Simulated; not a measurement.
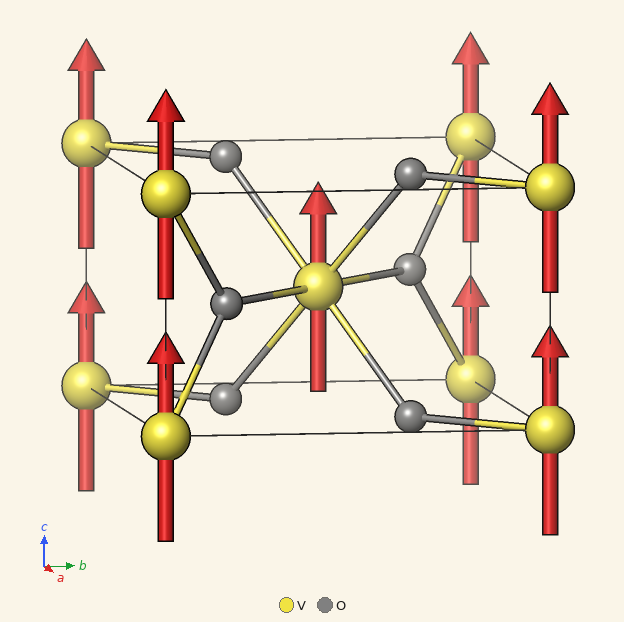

Ball-and-stick drawing of the structure, looking slightly off an axis. The wireframe shows the simulation cell. Arrows are the site magnetic moments above 0.25 μB (those induced on non-metal atoms are left out); longer means larger, and red and blue are up and down (without spin-orbit coupling the axis itself is arbitrary).

This is the state reached for VO2. Computed with an electronic-structure code, DFT r2SCAN, scalar-relativistic, plane waves, PAW. Settings: wavefunction cutoff 500 eV, a 6×6×10 k-point grid, Gaussian smearing of 0.05 eV, collinear spins.

What do the arrows say about the order?

Answer. Ferromagnetic (within this cell). Site moments: 2 V +0.9 μB. The net spin moment of the whole cell is 2.0 μB.

Provenance: a measured structure from the Crystallography Open Database. The cell was then strained or its atoms displaced on purpose. It went into a calculation with the program.

Cost: the r2SCAN single point behind this (6 atoms in its input) took 44 s (wall time) on 4 threads of Arm Neoverse V1, with a peak memory of 0.84 GiB. The host was shared, so the time is rough. The program was a development build.
